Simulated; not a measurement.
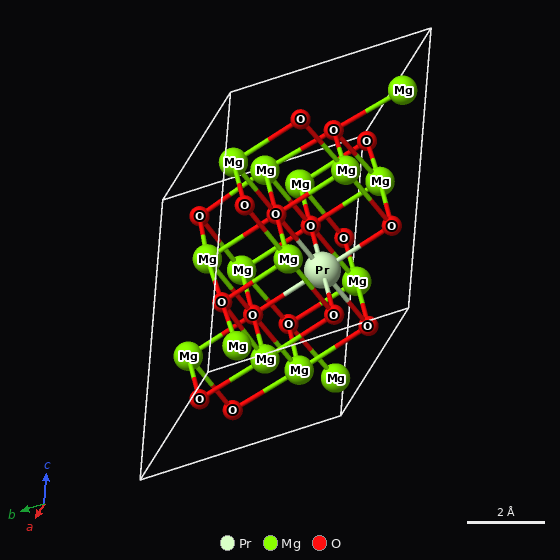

Ball-and-stick drawing of the structure, looking from a general direction. Lines trace the edges of the supercell. The host is MgO, in a cell of 32 sites, and the cell carries a charge of +2.

### How does this supercell depart from the perfect host?

Praseodymium on a magnesium site (a substitutional impurity). It is bonded to six O in an octahedral arrangement at about 2.2 Å.

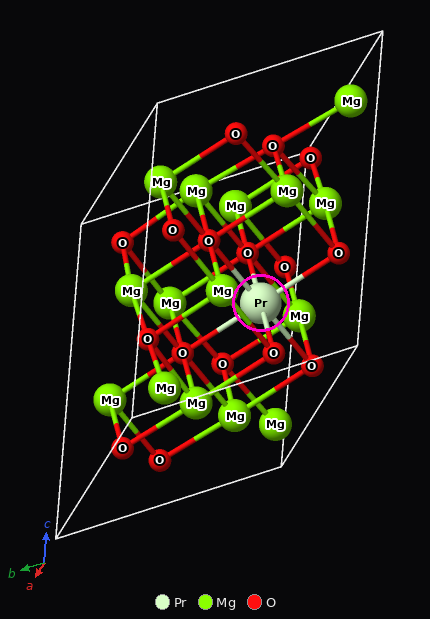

The same cell with a ring at the defect's site.

The atoms were relaxed in the host's cell with DFT PBE+U, scalar-relativistic, plane waves, PAW.

A run of the PBE+U relaxation behind this (32 atoms in its input) took 21 s of wall time on 8 threads of Arm Neoverse V2, with a peak memory of 1.6 GiB. The machine was shared, so the time is rough. The program was a development build.
